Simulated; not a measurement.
This input was run:

```
crystal:
  lattice:
    - [3.3318368878, 1.923636924, 5.9625690643]
    - [-3.3318368878, 1.923636924, 5.9625690643]
    - [0.0, -3.8472738481, 5.9625690643]
  atoms:
    - { symbol: In, position: [0.3550974355, 0.3550974355, 0.3550974355] }
    - { symbol: In, position: [0.1449025645, 0.1449025645, 0.1449025645] }
    - { symbol: In, position: [0.6449025645, 0.6449025645, 0.6449025645] }
    - { symbol: In, position: [0.8550974355, 0.8550974355, 0.8550974355] }
    - { symbol: S, position: [0.5478986539, 0.9521013461, 0.25] }
    - { symbol: S, position: [0.25, 0.5478986539, 0.9521013461] }
    - { symbol: S, position: [0.9521013461, 0.25, 0.5478986539] }
    - { symbol: S, position: [0.4521013461, 0.0478986539, 0.75] }
    - { symbol: S, position: [0.75, 0.4521013461, 0.0478986539] }
    - { symbol: S, position: [0.0478986539, 0.75, 0.4521013461] }
basis:
  ecutwfc: 420
kpoints:
  mp_grid: { grid: [6, 6, 6] }
  band_path:
    path:
      - [[0.0, 0.0, 0.0], [0.5, 0.5, 0.5], [0.76394474, 0.23605526, 0.5]]
      - [[0.5, -0.23605526, 0.23605526], [0.5, 0.0, 0.0], [0.0, 0.0, 0.0], [0.36802763, -0.36802763, 0.0]]
      - [[0.63197237, 0.0, 0.36802763], [0.5, 0.0, 0.5], [0.0, 0.0, 0.0]]
    npoints: 14
hamiltonian:
  xc: pbe
scf:
  occupations: { method: gaussian, width: 0.01 }
  n_extra_bands: 25
output:
  forces: true
  stress: true
  eigenvalues: true
  populations: true
  dos: { projected: true, de: 0.02, nscf_kmesh: { grid: [9, 9, 9] } }
  bader: true
  write_density: true
  write_potential: true
  elf: true
  volumetric_format: npy
```

Run as:
```bash
dft run input.yaml --threads 2 --pin off --max-ram 5120MiB --backend cpu --events-out ev --progress --plain --runs-dir out
```

Predict the main features of the band structure and density of states. The path is Γ–T–H2|H0–L–Γ–S0|S2–F–Γ.

A semiconductor. The gap along this path is 0.25 eV and indirect, from the valence-band top between Γ and S0 to the conduction-band bottom at Γ; the smallest direct gap is 0.46 eV, at Γ. The top valence band spans 0.4 eV and the lowest conduction band 2.3 eV. The direct gaps are 2.72 eV at F, 0.46 eV at Γ and 2.38 eV at L. By projected weight, the top eV of the valence band is S 3p almost alone.

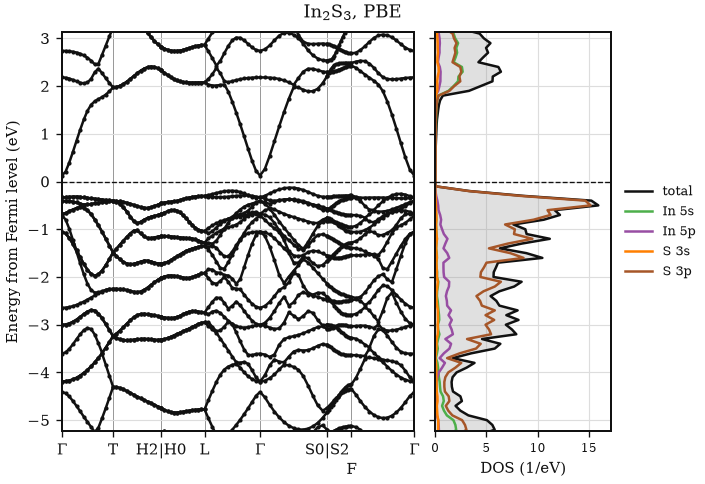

Band structure and density of states. Energies are counted from the Fermi level. The partial curves are projected on Löwdin-orthogonalised atomic shells.

Run time: a run of the PBE single point behind this (10 atoms in its input) took 91 s on 2 threads of Arm Neoverse V2, with a peak memory of 1.1 GiB. The host was shared with other jobs. The program was a development build.
